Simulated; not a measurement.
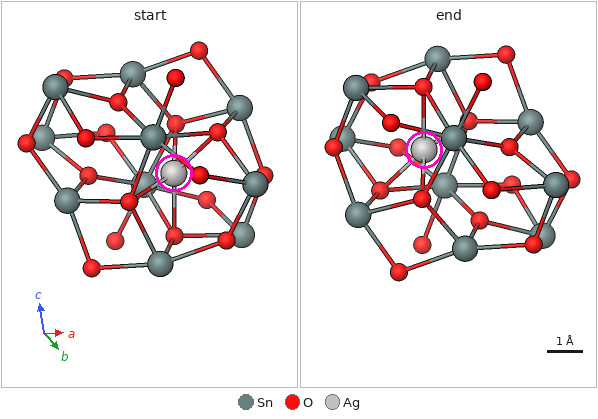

The two relaxed end points of a path for a defect cell of composition AgSn4O8 (cell charge +1) (13 atoms in the cell). The picture is a ball-and-stick view of the atoms within 4.4 Å of the middle of the path, seen from a free direction. The moving atom is ringed, with any periodic copies. Bonds to atoms that aren't drawn are left out.

Method: DFT PBE, scalar-relativistic, plane waves, PAW.

Input file:
```yaml
crystal:
  lattice:
    - [-4.8265175878, 0.0, 3.2381666811]
    - [4.8265175878, 0.0, 3.2381666811]
    - [0.0, 4.8283675482, -3.2381666811]
  atoms:
    - { symbol: Sn, position: [0.2333318425, 0.7805165653, 0.5219951658] }
    - { symbol: Sn, position: [0.7575120539, 0.2123959077, 0.4780399581] }
    - { symbol: Sn, position: [0.0354600504, 0.015043099, 0.0447895037] }
    - { symbol: Sn, position: [0.4692475509, 0.4917274791, -0.0447614939] }
    - { symbol: O, position: [0.0455620603, 0.332778954, 0.3393976915] }
    - { symbol: O, position: [0.4321309502, 0.7924960512, 0.2580609278] }
    - { symbol: O, position: [0.9163124687, 0.7581898303, 0.2149898076] }
    - { symbol: O, position: [0.4559284972, 0.2143041967, 0.1399405921] }
    - { symbol: O, position: [0.5733407485, 0.8169630238, 0.8600172536] }
    - { symbol: O, position: [0.0421818315, 0.2023523388, 0.7850101924] }
    - { symbol: O, position: [1.0333044626, 0.675132454, 0.7418788416] }
    - { symbol: O, position: [0.4924052556, 0.2072342971, 0.6606671449] }
    - { symbol: Ag, position: [0.6213931565, 0.6224910521, 0.4999313771] }
total_charge: 1
basis:
  ecutwfc: 420
  xc_grid: 2
kpoints:
  mp_grid: { grid: [3, 3, 3], shift: [0.0, 0.0, 0.0] }
hamiltonian:
  xc: pbe
scf:
  occupations: { method: gaussian, width: 0.02 }
output:
  forces: true
neb:
  images: 5
  f_tol: 0.05
  max_iterations: 70
  order_check: false
  final_atoms:
    - { symbol: Sn, position: [0.2414786005, 0.7886633233, 0.5219951658] }
    - { symbol: Sn, position: [0.7656440504, 0.2205279042, 0.4780399581] }
    - { symbol: Sn, position: [-0.036488973, -0.0140090448, -0.0447614939] }
    - { symbol: Sn, position: [0.5297464047, 0.5093294534, 0.0447895037] }
    - { symbol: O, position: [-0.0344351234, 0.3259299777, 0.2580609278] }
    - { symbol: O, position: [0.5066187376, 0.7938356313, 0.3393976915] }
    - { symbol: O, position: [0.9567999772, 0.7986773388, 0.2149898076] }
    - { symbol: O, position: [0.4256363953, 0.1840120949, 0.1399405921] }
    - { symbol: O, position: [0.5430542298, 0.7866765051, 0.8600172536] }
    - { symbol: O, position: [0.0826578537, 0.2428283609, 0.7850101924] }
    - { symbol: O, position: [0.9534328478, 0.6682618893, 0.6606671449] }
    - { symbol: O, position: [0.5667463876, 0.208574379, 0.7418788416] }
    - { symbol: Ag, position: [0.377440325, 0.3785382206, 0.4999313771] }
```

Command:
```bash
dft run input.yaml --threads 4 --pin off --max-ram 8192MiB --backend cpu --events-out ev --progress --plain --runs-dir out
```

Question: What barrier does the band find between them, and by what path?

Answer: The barrier is about 0.177 eV in both directions, with image 3 at the top; the ends have the same energy. The Ag atom travels furthest, 1.58 Å from end to end, along [−1 −1 0], on a straight line. At the highest image its nearest neighbour (O) is 2.14 Å away, against 2.21 Å at the start, and the surrounding atoms stand up to 0.09 Å off the mean of their end positions. The band converged in 4 iterations. The largest component of the band force went from 1 to 0.038 eV/Å. The climbing image converged on the top of the path. Its curvatures weren't checked.

Energies of the converged images:

```tsv
image	path (Å)	E (eV)
0	0.00	0.000
1	0.35	0.045
2	0.69	0.132
3	1.04	0.177
4	1.39	0.132
5	1.74	0.045
6	2.08	0.000
```

The geometry at the top of the path:

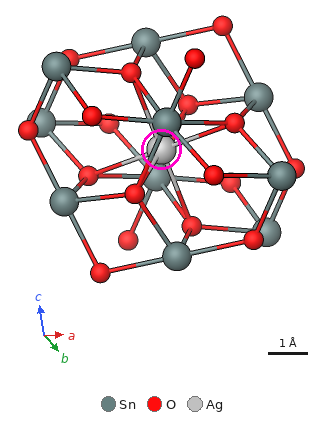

Limits of the set-up: the periodic images lie only 5.8 Å apart, so the values are limited by the cell's size; the cell is charged, on a uniform background, and energies carry no finite-size correction.

The run took 2.2 min on 4 threads of Arm Neoverse V2, with other jobs on the host, peak memory 1.2 GiB.
